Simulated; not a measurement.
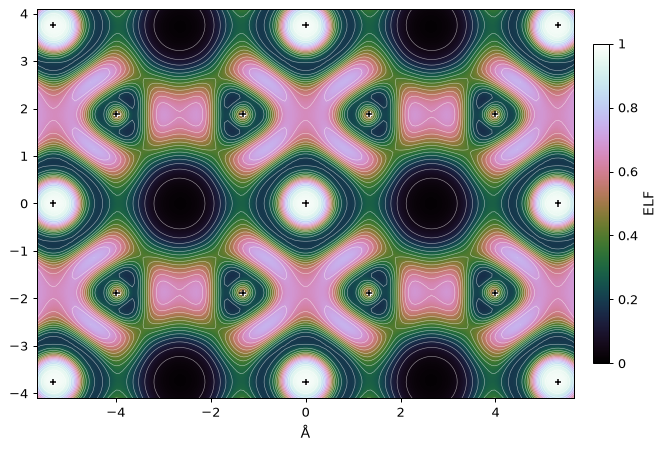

The ELF on a plane through atoms (crosses mark nuclei in the plane).

The calculation used DFT PBEsol, scalar-relativistic, plane waves, PAW.

Candidates:
A. AlNi (slab), a = 2.86 Å, b = 4.05 Å, c = 23.07 Å, α = 90.00°, β = 90.00°, γ = 90.00°. Relaxed with some atoms held in place (force components of up to 0.7 eV/Å remain on those); computed without spin polarisation.
B. SnS, a = 5.74 Å, b = 5.74 Å, c = 5.74 Å, α = 90.00°, β = 90.00°, γ = 90.00°. Space group Fm-3m.
C. CoSi2, a = 5.31 Å, b = 5.31 Å, c = 5.31 Å, α = 90.00°, β = 90.00°, γ = 90.00°. Space group Fm-3m; computed without spin polarisation.

Q: Which system is this?

A: Candidate C: CoSi2 on the (011) plane of the conventional cell, which holds Co and Si. Co–Si (2.30 Å): the ELF peaks at about 0.75 in the valence shell of Si, 0.9 Å from its nucleus, and is about 0.50 at the midpoint.

Cost: 3 timed runs behind this (inputs of 2 to 8 atoms) needed 6 s to 2 min of wall time each, on 1 to 2 threads of various AMD EPYC and Arm Neoverse processors. The hosts were shared with other jobs. The program was a development build.
